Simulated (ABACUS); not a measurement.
**Energy of PbI₂ along an even scaling of the cell**

System: PbI₂ (P-3m1, 3 atoms in the cell).
Method: Kohn-Sham DFT of a periodic cell, PBEsol, PseudoDojo NC SR 0.4.1 PBEsol standard, no spin polarisation (ABACUS 3.10.1).

The 7 runs differ only in the geometry, by an even scaling of the cell at fixed fractional positions. The structure derives from an entry of the Crystallography Open Database.

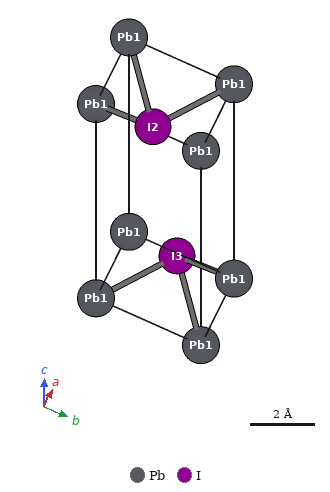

Figure 1. The structure of run 4 (ball-and-stick view of the cell of the calculation, seen at an oblique angle; atoms are numbered from 1 in the order of the input). An atom can appear more than once, as a periodic image.

### The input of run 4
```
INPUT_PARAMETERS
suffix              PbI2
calculation         scf
basis_type          pw
pseudo_dir          ./
symmetry            1
dft_functional      pbesol
ecutwfc             71
pseudo_rcut         7
nspin               1
nbands              18
ks_solver           dav
smearing_method     fd
smearing_sigma      0.00367493
scf_thr             1e-08
scf_nmax            100
mixing_type         broyden
mixing_beta         0.7
cal_force           1
cal_stress          1
kpar                4
```

### File STRU of run 4
```
ATOMIC_SPECIES
Pb 207.2000 Pb.upf
I 126.9045 I.upf

LATTICE_CONSTANT
1.8897261246

LATTICE_VECTORS
4.5550000000 0.0000000000 0.0000000000
-2.2775000000 3.9447457142 0.0000000000
0.0000000000 0.0000000000 6.9770000000

ATOMIC_POSITIONS
Direct

Pb
0.0
1
0.0000000000 0.0000000000 0.0000000000 1 1 1

I
0.0
2
0.6666666667 0.3333333333 0.7350000000 1 1 1
0.3333333333 0.6666666667 0.2650000000 1 1 1
```

### File KPT of run 4
```
K_POINTS
0
Gamma
7 7 4 0 0 0
```

Command:
```bash
OMP_NUM_THREADS=1 mpirun -np 4 abacus > log
```

Run 6 differs from it as follows:
```diff
-4.5550000000 0.0000000000 0.0000000000
--2.2775000000 3.9447457142 0.0000000000
-0.0000000000 0.0000000000 6.9770000000
+4.6149410844 0.0000000000 0.0000000000
+-2.3074705422 3.9966562160 0.0000000000
+0.0000000000 0.0000000000 7.0688131605
```

### Results, with one run withheld

| run | volume per atom (Å³) | free energy per atom, from the lowest run given (meV) | pressure (GPa) | gap on the mesh (eV) |
| --- | --- | --- | --- | --- |
| 1 | 39.281 | 16.08 | 2.07 | 2.05 |
| 2 | 40.117 | 7.21 | 1.33 | 2.08 |
| 3 | 40.953 | 1.98 | 0.68 | 2.10 |
| 4 | 41.788 | 0.00 | 0.09 | 2.12 |
| 5 | 42.624 | 0.92 | −0.44 | 2.14 |
| 6 | 43.460 | ? | ? | ? |
| 7 | 44.296 | 10.25 | −1.32 | 2.17 |

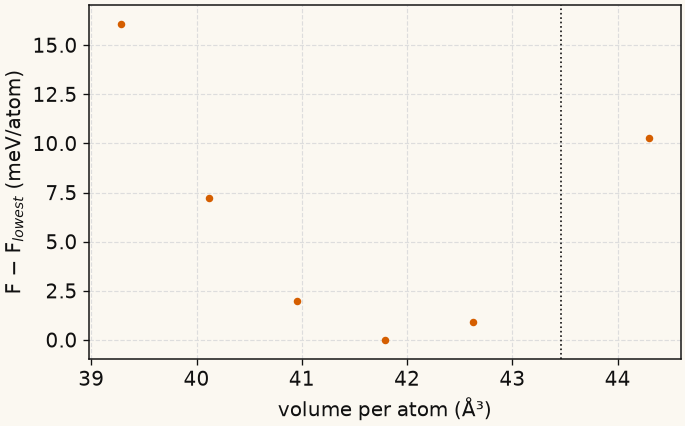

Figure 2. Free energy per atom of the runs given; the dotted line marks run 6.

Estimate the energy of run 6 from the others.

A cubic polynomial in V^(−2/3) (the Birch–Murnaghan form), fitted to the 6 runs given, misses them by under 0.01 meV per atom. With x = V^(−2/3) − 0.08349 Å⁻², it reads F = 0.43027 + 1486.5 x + 1.1813e+06 x² + 4.8185e+06 x³ (meV per atom). At run 6 it gives 4.43 meV per atom, and the run itself gives 4.43. The slope of the fit gives a pressure −dF/dV of −0.90 GPa there, and the run prints −0.91 GPa. The fit has its minimum at 41.927 Å³ per atom, where V d²F/dV² gives 27.3 GPa. Cell shape and fractional positions are held, so this is the stiffness under even scaling; the relaxed bulk modulus wasn't computed and can be far lower in a crystal of layers, chains or molecules like this one. The gap on the mesh goes, without turning, from 2.05 eV in run 1 to 2.17 eV in run 7; run 6 has 2.16 eV. These are gaps of this functional on this mesh, which can miss the band edges; they aren't the measured gap.

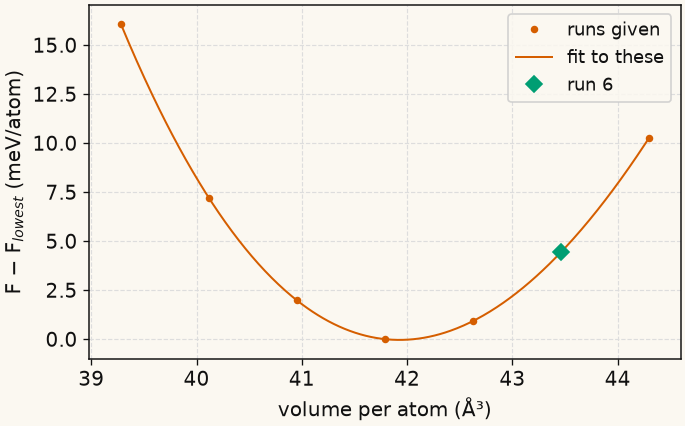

Figure 3. The fit and the withheld run.

### Some lines of the output (run 6)
```
[...]
                          Volume (Bohr^3) = 879.845
                             Volume (A^3) = 130.379
 E_Fermi        0.3487314439         4.7447347093
 E_Fermi        0.3331646641         4.5329378042
 E_Fermi        0.3359859993         4.5713240381
 E_Fermi        0.3354967369         4.5646672816
 E_Fermi        0.3354076921         4.5634557663
 E_Fermi        0.3353507943         4.5626816309
 E_KS(sigma->0) -192.4778079427      -2618.7949265707
 E_Fermi        0.3353397863         4.5625318598
 final etot is -2618.7949266 eV
 EFERMI = 4.5625318598 eV
 TOTAL-PRESSURE: -9.059510 KBAR
 !FINAL_ETOT_IS -2618.7949265707679842 eV
```

Notes: Spin–orbit coupling is left out, which matters for Pb.

Cost: 7 timed runs behind this (PBEsol equation of state; inputs of 3 atoms) needed 22 to 26 s of wall time each (median 24 s), on 4 MPI ranks of Intel Xeon Platinum 8259CL (Skylake/Cascade Lake). The hosts were shared with other jobs, which can slow a run.
